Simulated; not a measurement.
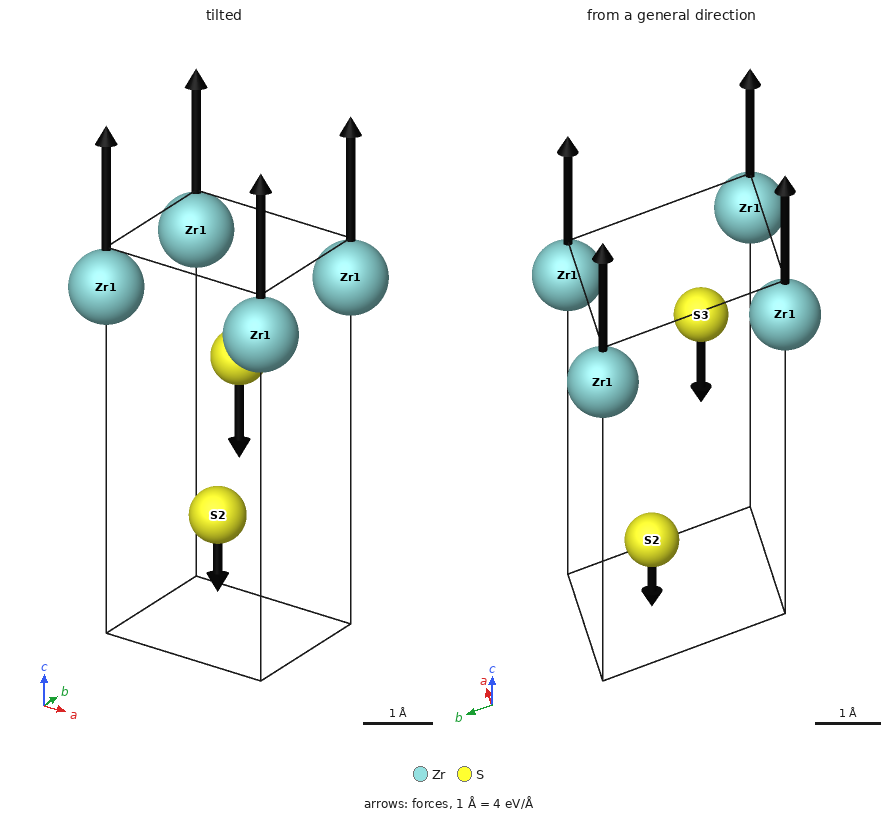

Drawn in the spheres-only manner and seen slightly off an axis and from a general direction. The frame is the simulation cell; atoms at its boundary are shown with their periodic copies. The arrows are the computed forces on the atoms.

System: ZrS2. Computational set-up: DFT PBEsol+D3(BJ), scalar-relativistic, plane waves, PAW, a 420 eV plane-wave basis, k-points on a 12×12×6 grid, Gaussian smearing of 0.05 eV, no spin polarisation.

> Judging by the arrows, is the geometry relaxed?

No. The atoms still feel forces of up to about 7.7 eV/Å, far above a usual threshold of 0.01 to 0.03 eV/Å.

> Which atom has the biggest force on it?

Zr1, about 7.7 eV/Å.

> What is the average force on each element?

Mean magnitudes: about Zr 7.7 eV/Å, S 3.8 eV/Å.

The model was built from a structure as deposited in the Crystallography Open Database. The cell was then strained or its atoms displaced on purpose. It went into a calculation with the program.

The PBEsol+D3(BJ) single point behind this (3 atoms in its input) needed 7.5 s (wall time) on one thread of Arm Neoverse V2, with a peak memory of 0.4 GiB. The host was shared, and the program was a development build.
